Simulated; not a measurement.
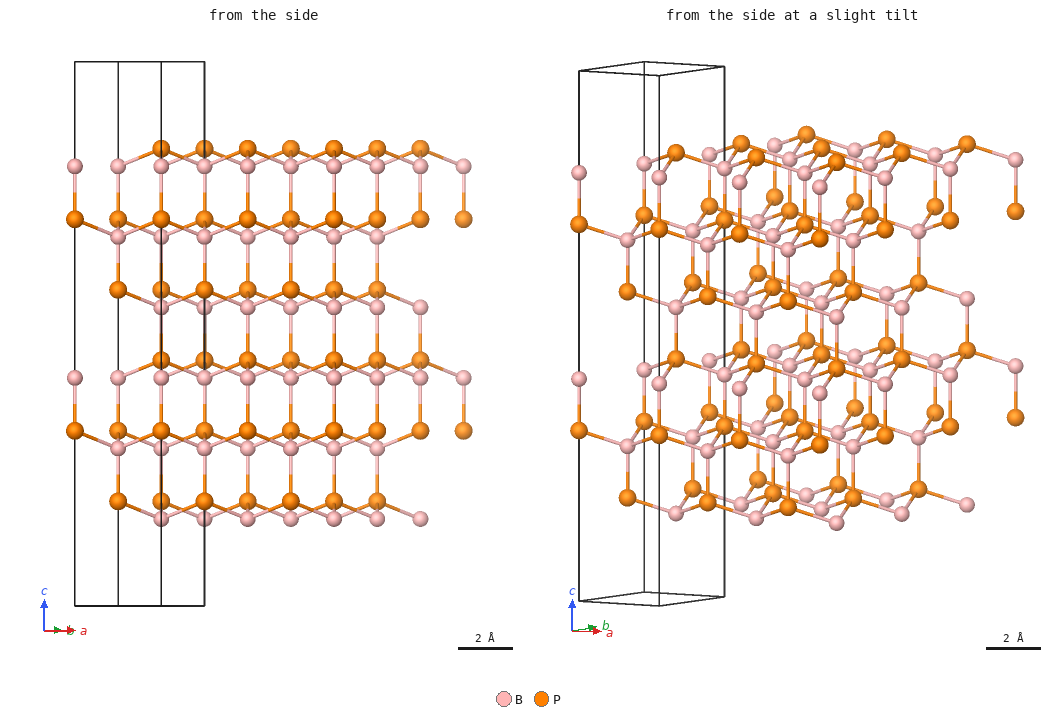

A ball-and-stick picture of a periodic slab, seen from the side and from the side at a slight tilt. The surface normal points up in side views; the box is the simulation cell. 3×3 cells are drawn in the plane, with atoms at the edges repeated.

The cell holds 6 B, 6 P.

Question: Which species face the vacuum on either side?

Answer: The top face ends in P, the bottom face in B. The faces differ, so the slab can carry a dipole.

Question: How far does the slab extend along the normal?

Answer: About 14 Å from the lowest to the highest atom, with about 6 Å of vacuum to the next image.

Question: Go down through the slab and list the planes.

Answer: Twelve planes: P / B / P / B / P / B / P / B / P / B / P / B.

Starting structure: a structure as deposited in the Crystallography Open Database. The crystal was then opened or pressed together across a cut. The program was used for an electronic-structure calculation on it.

At this level of theory the run's own cell isn't at rest (forces up to 2.8 eV/Å), so its distances can differ from those at equilibrium, the more so the softer the solid.

Cost: the r2SCAN single point behind this (12 atoms in its input) needed 61 s of wall time on 2 threads of Intel Xeon at 2.5 GHz (Skylake/Cascade Lake), with a peak memory of 0.77 GiB. Command: `dft run input.yaml --threads 2 --pin off --max-ram 5120MiB --backend cpu --events-out ev --progress --plain --runs-dir out`. The host was shared, and the program was a development build.
